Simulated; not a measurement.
## BN: 7 runs along one coordinate

System: BN (P2₁, 4 atoms in the cell).
Method: DFT r2SCAN, scalar-relativistic, plane waves, PAW, no spin polarisation.

The 7 runs differ only in the geometry, by a shift of atoms along one path in a fixed cell. The shift s is measured from run 4: N4 moves along the Cartesian direction (1.00, 0.00, 0.00), and B1, B2 and N3 with it in fixed proportion. The structure derives from a Materials Project entry.

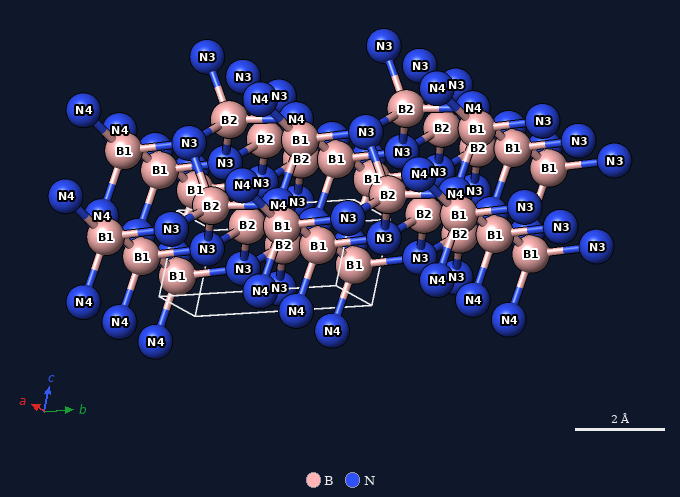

Figure 1. The structure of run 4 (ball-and-stick view of the cell of the calculation, set on other vectors, repeated 3 × 2 × 2, seen at an oblique angle; bonded neighbours outside the cell are drawn too; atoms are numbered from 1 in the order of the input). An atom can appear more than once, as a periodic image.

## Input of run 4
```yaml
crystal:
  lattice:
    - [2.5439665234, 0.0, 0.0]
    - [-1.2719832617, 2.2031396356, 0.0]
    - [0.0, 0.0, 4.2077449346]
  atoms:
    - { symbol: B, position: [0.6832602779, 0.3333333333, 0.9997995909] }
    - { symbol: B, position: [0.3167397221, 0.6666666667, 0.4997995909] }
    - { symbol: "N", position: [0.6489777547, 0.3333333333, 0.6252004091] }
    - { symbol: "N", position: [0.3510222453, 0.6666666667, 0.1252004091] }
basis:
  ecutwfc: 500
kpoints:
  mp_grid: { grid: [12, 12, 6] }
hamiltonian:
  xc: r2scan
scf:
  occupations: { method: gaussian, width: 0.05 }
output:
  forces: true
  stress: true
  eigenvalues: true
```

Command:
```bash
dft run input.yaml --threads 2 --pin off --max-ram 5120MiB --backend cpu --events-out ev --progress --plain --runs-dir out
```

Lattice vectors (Å) and fractional positions of run 4:
```
   2.543967    0.000000    0.000000
  -1.271983    2.203140    0.000000
   0.000000    0.000000    4.207745
B   0.683260  0.333333  0.999800
B   0.316740  0.666667  0.499800
N   0.648978  0.333333  0.625200
N   0.351022  0.666667  0.125200
```

Run 6 differs from it as follows:
```diff
-    - { symbol: B, position: [0.6832602779, 0.3333333333, 0.9997995909] }
-    - { symbol: B, position: [0.3167397221, 0.6666666667, 0.4997995909] }
-    - { symbol: "N", position: [0.6489777547, 0.3333333333, 0.6252004091] }
-    - { symbol: "N", position: [0.3510222453, 0.6666666667, 0.1252004091] }
+    - { symbol: B, position: [0.6998538892, 0.3333333333, 0.9997995909] }
+    - { symbol: B, position: [0.3001461108, 0.6666666667, 0.4997995909] }
+    - { symbol: "N", position: [0.6312888426, 0.3333333333, 0.6252004091] }
+    - { symbol: "N", position: [0.3687111574, 0.6666666667, 0.1252004091] }
```

## Results, with one run withheld

```csv
run,shift s of N4 (Å),"free energy per atom, from the lowest run given (meV)",pressure (GPa),gap on the mesh (eV),force along the path (eV/Å)
1,−0.1650,69.44,−0.34,5.48,4.941
2,−0.1050,13.87,−0.10,5.64,2.467
3,−0.0150,0.00,−0.02,5.70,−1.233
4,0.0000,5.78,−0.06,5.67,−1.850
5,0.0300,24.28,−0.15,5.60,−3.086
6,0.0450,?,?,?,?
7,0.0600,52.07,−0.27,5.53,−4.323
```

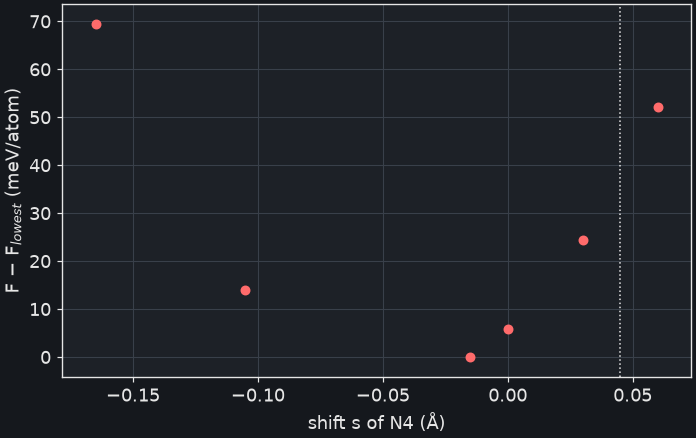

Figure 2. Free energy per atom of the runs given; the dotted line marks run 6.

Estimate the energy of run 6 from the others.

A cubic polynomial in the coordinate, fitted to the 6 runs given, misses them by at most 0.01 meV per atom. With x = s + 0.0325, it reads F = −3.836 + 128.68 x + 5143.3 x² − 11.94 x³ (meV per atom). At run 6 it gives 37.02 meV per atom, and the run itself gives 37.02. The slope of the fit gives a force −dF/ds of −3.703 eV/Å along the path (summed over the atoms that move), and the printed forces give −3.704 eV/Å. The fit has its minimum at s = −0.0450 Å. The gap on the mesh lies between 5.48 eV (run 1) and 5.70 eV (run 3); run 6 has 5.57 eV. These are gaps of this functional on this mesh, which can miss the band edges; they aren't the measured gap.

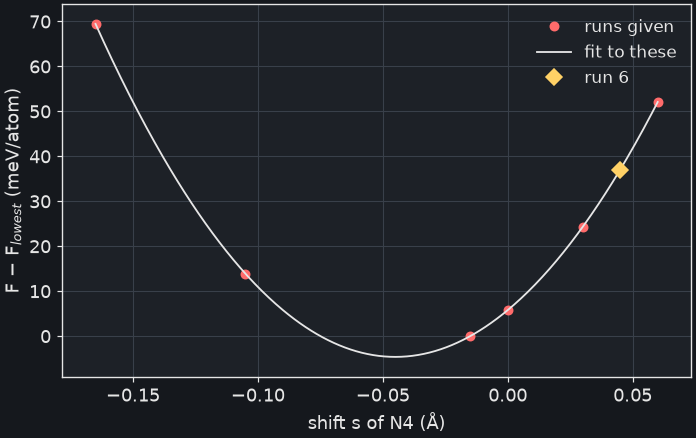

Figure 3. The fit and the withheld run.

## Output, shortened to warnings, some set-up lines, iterations and results (run 6)
```
Basis set: ecut = 500 eV, 591 PW (Γ), exchange–correlation on 80×80×128 points (64 copies of the dense FFT grid, shifted against one another)
Symmetry: 2 space group operations
k-points: 296 of 864 (time reversal used)
Initial density: superposition of atomic densities (neutral atoms: chi_scale 0, normalization atom), corrected by the library's trained network
[...]
SCF iter   1: F=—  HF=-1087.580718 eV  |F-HF|=—  |Δ(HF+E_count)|=         —  Δρ=1.03e-2  dr2=1.61e-2  dr2_τ=6.42e-1  ethr=1.77e-3  ⟨swp⟩=6.2  Hψ=21605  notcnv=0
SCF iter   2: F=—  HF=-1087.769212 eV  |F-HF|=—  |Δ(HF+E_count)|=   1.88e-1  Δρ=6.45e-3  dr2=3.92e-3  dr2_τ=2.40e-4  ethr=1.01e-4  ⟨swp⟩=2.2  Hψ=9532  notcnv=0
SCF iter   3: F=—  HF=-1087.769609 eV  |F-HF|=—  |Δ(HF+E_count)|=   3.98e-4  Δρ=4.04e-4  dr2=1.91e-5  dr2_τ=3.75e-5  ethr=2.45e-5  ⟨swp⟩=2.8  Hψ=6498  notcnv=0
SCF iter   4: F=—  HF=-1087.769631 eV  |F-HF|=—  |Δ(HF+E_count)|=   2.19e-5  Δρ=9.85e-5  dr2=7.41e-7  dr2_τ=9.76e-8  ethr=1.19e-7  ⟨swp⟩=2.2  Hψ=5484  notcnv=0
SCF iter   5: F=-1087.769632 eV  HF=-1087.769632 eV  |F-HF|=4.33e-8  |Δ(HF+E_count)|=   6.64e-7  Δρ=2.28e-5  dr2=8.87e-8  dr2_τ=7.10e-9  ethr=4.63e-9  ⟨swp⟩=2.2  Hψ=5708  …
SCF iter   6: F=-1087.769632 eV  HF=-1087.769632 eV  |F-HF|=5.17e-9  |Δ(HF+E_count)|=   8.45e-9  Δρ=9.85e-6  dr2=1.51e-8  dr2_τ=1.07e-9  ethr=5.54e-10  ⟨swp⟩=2.1  Hψ=13157  …
SCF 1 converged in 6 iterations: F = -1087.769632 eV  dr2 = 1.51e-8
SCF converged after 6 iterations
Free energy (F): -1087.769632 eV
Harris-Foulkes:  -1087.769632 eV  (|F-HF|=5.17e-9)
Internal energy: -1087.769632 eV  (E = F + TS)
E sigma→0 (E₀):  -1087.769632 eV
Fermi energy:    14.057346 eV
--- Per-component energies (eV) ---
  E_band       = 44.639778
  E_kinetic    = 371.928111
  E_local      = -350.653983  (includes V_loc(G=0)·N_el)
  E_nonlocal   = 111.776065
  E_hartree    = 99.690014
  E_xc         = -184.638881
  E_vxc        = -255.550924  (∫ρ·V_xc dr)
  E_paw        = -418.894144  (= ΣΔE_a)
  E_vpaw       = -46.235219  (= ΣTr[D̂ρ^β])
  E_aug_tail   = 0.000037  (compensation charges beyond the density's cutoff)
  E_vtau       = 13.994115  (kinetic-family band-sum trace: ∫τ·v_τ [+ j·A + Jᵃ·Aᵃ] dr)
  E_ewald      = -716.880837
  E_core_change = -0.096013  (= ΣΔE_core)
  E_smearing   = -0.000000  (= −TS)
  E_closure    = -0.000000  (closes the sum)
  Σ components = -1087.769632   (vs F -1087.769632, Δ=0.00e0)
--- Forces (eV/Å), atoms counted from 1 ---
  atom   1  B     -0.78970499    -0.03856220     0.01736759
  atom   2  B      0.78970499     0.03856220     0.01736759
  atom   3  N      1.11135410    -0.04556833    -0.01740327
  atom   4  N     -1.11135410     0.04556833    -0.01740327
  max |Σ_I F_I| component: 7.14e-5 eV/Å
--- Stress (GPa, compression-positive) ---
       -2.041905      -3.467198       0.000000
       -3.467203       0.536504       0.000000
        0.000000       0.000000       0.872362
  P = ⅓ Tr σ = -0.2110 GPa (-2.110 kbar)
```

Timing: 7 timed runs behind this (r2SCAN single point; inputs of 4 atoms) took 3.8 to 4.2 s of wall time each (median 3.9 s), on 2 threads of Intel Xeon 6975P-C (Granite Rapids). The hosts were shared with other jobs. The program was a development build.
